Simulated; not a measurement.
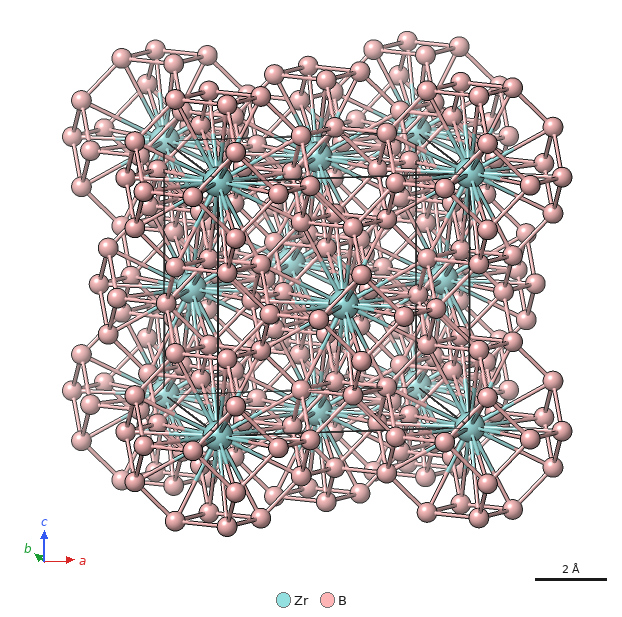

An orthographic ball-and-stick view of the structure, slightly off an axis. Thin lines show the conventional unit cell, with boundary atoms drawn in all their periodic places. Some neighbours outside the box are added.

Sticks join B–B up to 1.95 Å, B–Zr up to 3.37 Å (cut-off distances).

The composition is ZrB₁₂.

Q: Which atoms are bonded to B?

A: Five B and two Zr (about 1.7 to 1.8 Å to B, 2.7 Å to Zr).

Q: What is Zr bonded to?

A: 24 B at about 2.7 Å.

Q: What kind of network do the bonds form?

A: The bonds build a three-dimensional framework.

Provenance: a measured structure from the Crystallography Open Database, scaled to 96.2 % of the listed volume; not relaxed. It went into a calculation with the program.

At this level of theory the cell isn't at rest (compressed, at 9 GPa), so its distances can differ from those at equilibrium, the more so the softer the solid.

Time and hardware: the run behind this (13 atoms in its input) took 89 s of wall time on one thread (processor not recorded). The program was a development build.
